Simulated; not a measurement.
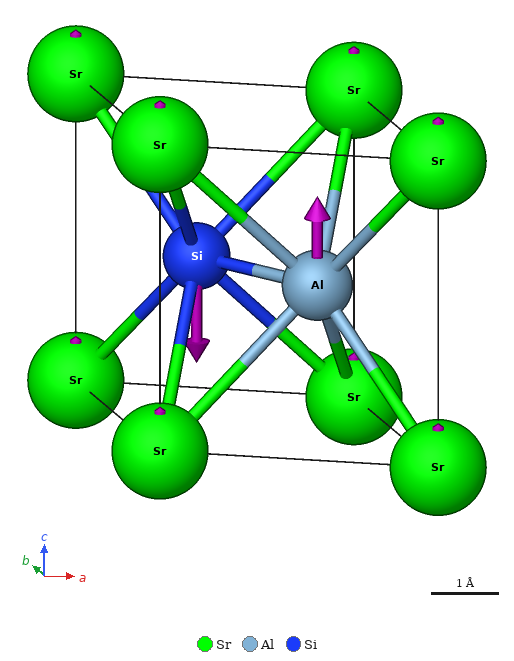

The lowest optical mode of crystalline SrAlSi, space group P-6m2 (No. 187), at the zone centre. The purple arrows give the relative displacements of the atoms. Style: ball-and-stick. Shown: the cell of the calculation, slightly off an axis.

The calculation used DFT PBE, scalar-relativistic, plane waves, PAW. (plane-wave cutoff 420 eV; k-point mesh 12 × 12 × 10; occupations fermi dirac; smearing width 0.15 eV; no spin polarisation)

The frequencies depend somewhat on the k-mesh and the smearing.

Question: Is the structure stable against all modes at this point?

Answer: Yes: this softest mode has a real frequency, and so have all others here. That speaks for this wave vector alone: the rest of the zone wasn't checked in this run. This is the A₂″ mode at 3.23 THz, the lowest optical level, infrared-active by symmetry. The Si sublattice moves against the Al and Sr sublattices, along c; the kinetic energy is shared as Si 63 %, Al 35 %, Sr 2 %. The crystal is a metal, so free carriers screen the infrared response.

Time and hardware: the PBE phonon run behind this needed 72 s on one thread (processor not recorded). The program was a development build.
